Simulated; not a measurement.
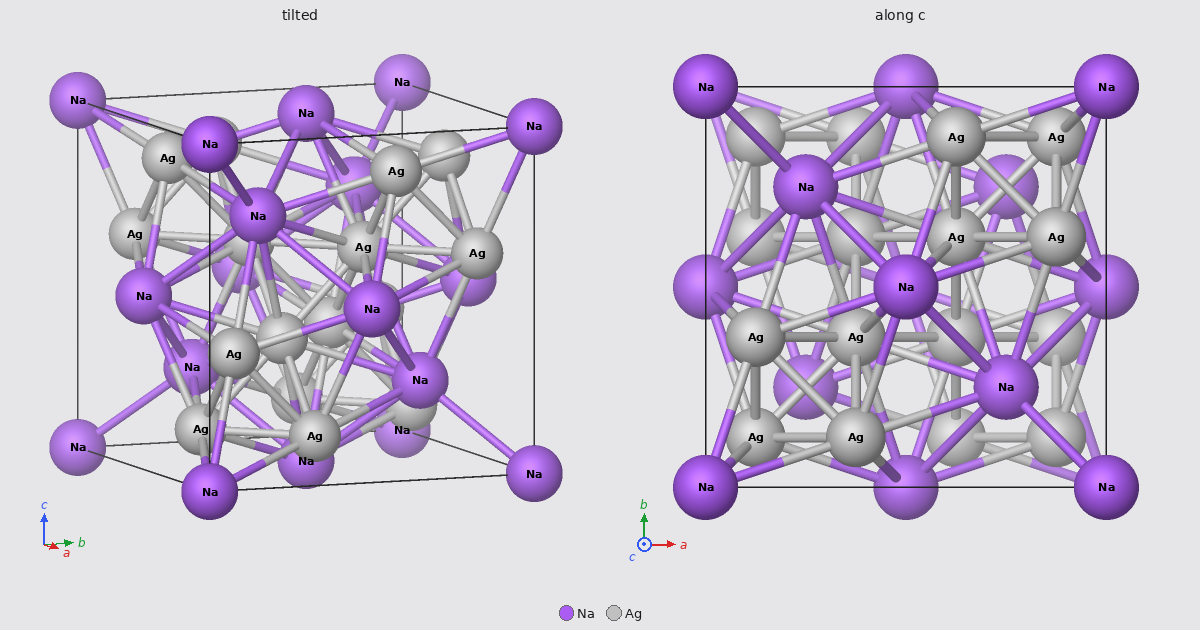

Ball-and-stick drawing of the structure, looking slightly off an axis and along the c axis. The parallelepiped is the conventional unit cell.

NaAg2, cubic Laves phase (C15, MgCu₂ type), space group Fd-3m (No. 227), a = 8.022 Å, b = 8.022 Å, c = 8.022 Å, α = 90.00°, β = 90.00°, γ = 90.00°. Its origin is a structure as deposited in the Crystallography Open Database. Earlier steps of the study may have refined or changed the cell and positions. An electronic-structure calculation with the program was run on it.

This one geometry was computed with an electronic-structure code (DFT, plane waves, PAW) at four levels of theory: PBE, r2SCAN, PBEsol and PBE with spin-orbit coupling.

Which level gives the highest pressure at this volume, and what does that say about its equilibrium volume?

Highest: PBE (0.0 GPa) and PBE with spin-orbit coupling (-0.1 GPa), which points to the largest equilibrium volume. Lowest, with the smallest volume: PBEsol (-3.2 GPa). Levels within 0.5 GPa of each other can't be told apart.

How does the band gap change with the level of theory?

All levels give a metal.

Collect the results in a table.

| level | cutoff (eV) | k-mesh of the run's cell | gap (eV) | pressure (GPa) |
| --- | --- | --- | --- | --- |
| PBE | 420 | 8×8×8 | metal | 0.0 |
| r2SCAN | 500 | 8×8×8 | metal | -1.9 |
| PBEsol | 420 | 8×8×8 | metal | -3.2 |
| PBE with spin-orbit coupling | 420 | 8×8×8 | metal | -0.1 |

Gaps are taken on the k-mesh or band path of each run.

Wall-clock times with 6 atoms in the input: PBE single point, 32 s; PBEsol single point, 32 s; r2SCAN single point, 51 s; PBE single point with spin-orbit coupling, 99 s. They ran on one thread (processor not recorded). Launch command: `dft run input.yaml --threads 1 --pin off --max-ram 2560MiB --backend cpu --events-out ev --progress --plain --runs-dir out`. Each time covers all that its run computed. The program was a development build.
